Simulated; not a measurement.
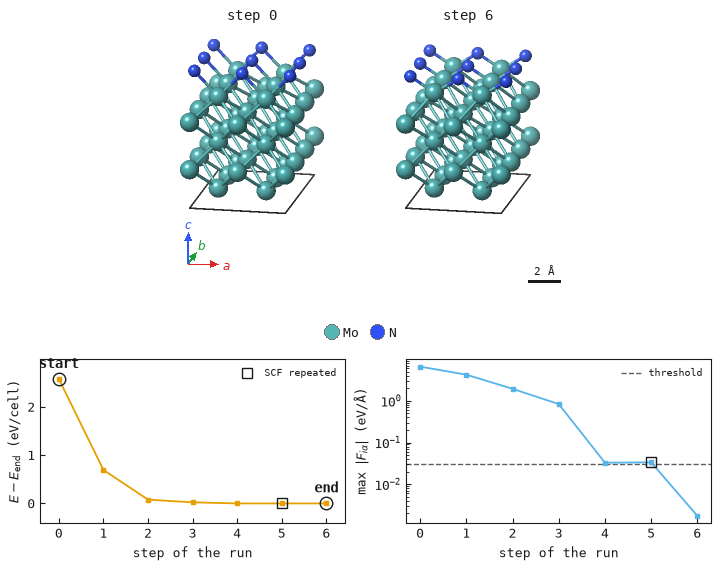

First and last geometry of a constrained relaxation of a slab of composition Mo₅N (cut from the Im-3m phase), with the history of the run. A ball-and-stick model of the 2 × 3 repeat of the cell, outlined in the plane, without the vacuum, seen slightly off an axis.

Case: N put at a bridge Mo-Mo site. The slab is the (1 0 0) face of Mo with N on it. 2 atoms are held fixed.

These are results of DFT PBEsol, scalar-relativistic, plane waves, PAW, not measurements.

Input file:
```yaml
crystal:
  lattice:
    - [3.1293068542, 0.0, 0.0]
    - [0.0, 3.1293068542, 0.0]
    - [0.0, 0.0, 25.2586137085]
  atoms:
    - { symbol: Mo, position: [0.5, 0.5, 0.3365188643] }
    - { symbol: Mo, position: [0.0, 0.0, 0.3984642049] }
    - { symbol: Mo, position: [0.5, 0.5, 0.4588414454] }
    - { symbol: Mo, position: [0.0, 0.0, 0.5231835003] }
    - { symbol: Mo, position: [0.5, 0.5, 0.5777626996] }
    - { symbol: "N", position: [0.0, 0.5, 0.6418992361] }
basis:
  ecutwfc: 420
kpoints:
  mp_grid: { grid: [9, 9, 1] }
hamiltonian:
  xc: pbesol
scf:
  occupations: { method: gaussian, width: 0.1 }
output:
  forces: true
  eigenvalues: true
relax:
  adjacent_minimum: "off"
  f_tol: 0.03
  max_steps: 70
  constraints: [{ sites: [0, 1] }]
efield:
  axis: 3
  dipole_correction: true
  ramp_width: 0.04
```

Run as
```bash
dft run input.yaml --threads 2 --pin off --max-ram 5120MiB --backend cpu --events-out ev --progress --plain --runs-dir out
```

Question: What do the curves and the structures tell?

Answer: It converged. After 5 accepted moves (6 points after the start) the energy has fallen by 2.577 eV per cell of the calculation. Largest force component left free by the constraints: 6.6 eV/Å at the start, 0.0017 eV/Å at the end. 1 step only repeated the SCF at the same geometry. The atom that moves furthest is N6 (0.37 Å along the normal (−c)). Largest moves by element: N 0.37 Å, Mo 0.26 Å. The cell doesn't change. Among the contacts that change: Mo5–N6 2.252 → 1.849 Å, Mo4–Mo5 2.607 → 2.827 Å, Mo3–Mo5 3.004 → 3.221 Å, Mo2–Mo4 3.150 → 3.034 Å. Bond angles that change, for instance: N6–Mo5–N6 88.0° → 115.6°, Mo5–N6–Mo5 88.0° → 115.6°, Mo4–Mo5–Mo4 116.2° → 103.0°. Cost: 57 s on 2 threads of Intel(R) Xeon(R) Platinum 8488C (Sapphire Rapids), on a shared host, peak memory 0.65 GiB.

Limits of the set-up: the cell has an odd number of electrons but was run without spin polarisation; the periodic images lie only 3.1 Å apart, so the values are limited by the cell's size.
